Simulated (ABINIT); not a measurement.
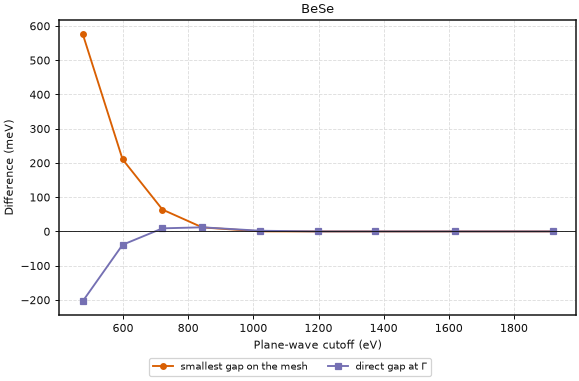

Gaps of zincblende BeSe, space group F-43m (No. 216), 2 atoms in the primitive cell (cubic a = 5.070 Å) as the plane-wave cutoff is raised, all else fixed. The plot shows differences from the last run. The cell is at 6 GPa in PBE. Method: PBE, PseudoDojo NC SR PBE v0.4.1 standard, no spin polarisation, no spin-orbit coupling, 9×9×9 k mesh, Fermi-Dirac smearing of 0.05 eV (ABINIT).

Which plane-wave cutoff is enough for 10 meV?

Answer. The smallest gap on the mesh starts +577 meV from the last run and stays within 10 meV of it from 1020 eV on. The direct gap at Γ starts −204 meV from the last run and stays within 10 meV of it from 1020 eV on.

| plane-wave cutoff | smallest gap on the mesh (eV) | direct gap at Γ (eV) |
| --- | --- | --- |
| 476.2 eV | 3.196 | 4.493 |
| 598.7 eV | 2.830 | 4.658 |
| 721.1 eV | 2.683 | 4.706 |
| 843.6 eV | 2.631 | 4.709 |
| 1020 eV | 2.620 | 4.699 |
| 1197 eV | 2.619 | 4.697 |
| 1374 eV | 2.619 | 4.697 |
| 1619 eV | 2.620 | 4.697 |
| 1918 eV | 2.620 | 4.697 |

Spin-orbit coupling is left out, which matters for Se. LDA, GGA and most meta-GGA functionals understate gaps.

Timing: 9 timed runs behind this (PBE single point; inputs of 2 atoms) needed 12 s to 1.7 min of wall time each (median 39 s), on one thread of Arm Neoverse V1. Launch command: `abinit run.abi > log 2>&1`. The hosts were shared with other jobs, which can slow a run.
